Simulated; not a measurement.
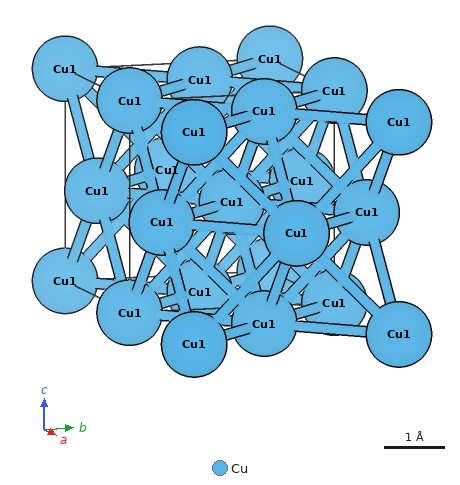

Reference structure: crystalline Cu (set up in Fm-3m). Style: ball-and-stick. Shown: the conventional cell (4 times the calculation's cell), repeated 2 × 1 × 1 with one cell outlined, slightly off an axis. Lengths and directions refer to the drawn axes.

The calculation used an electronic-structure code, DFT, PBEsol, PAW with the program's default frozen-core files, scalar-relativistic. Set-up: plane-wave cutoff 420 eV; k-point mesh 19 × 19 × 19; occupations fermi dirac; smearing width 0.08 eV; no spin polarisation.

The variant: The cell is strained by −3.0 % along [1 1 1] and +1.5 % across it (volume −0.1 %), the atoms keeping their fractional coordinates. No relaxation follows.

Question: What does the calculation give for the changed structure?

Answer: It costs 6.4 meV per atom. Pressure: −6.5 GPa before, −6.1 GPa after. The principal stresses (compression positive) are −1.9 GPa along [1 1 1] and −8.2 GPa across it. All forces vanish by symmetry. Some distances before and after: Cu–Cu 2.556 → 2.518 to 2.595 Å. The space group (tolerance 0.01 Å) goes from Fm-3m (No. 225) to R-3m (No. 166).

The changed structure in the same view:

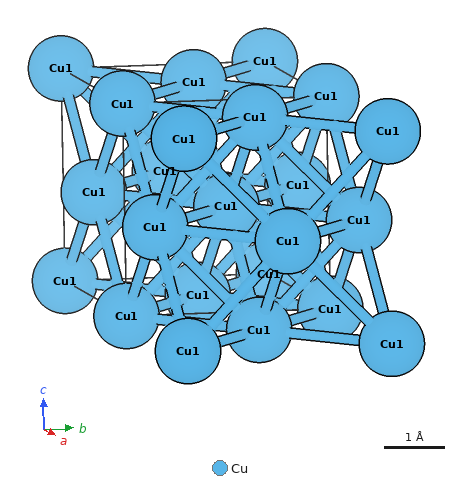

Of two timed runs behind this, the shorter needed 6.3 s of wall time and the longer 8.5 s, on one thread of Arm Neoverse V1 or Intel Xeon Platinum 8488C (Sapphire Rapids). Launch command: `dft run input.yaml --threads 1 --pin off --max-ram 3072MiB --backend cpu --events-out ev --progress --plain --runs-dir out`. The hosts were shared, and the program was a development build.
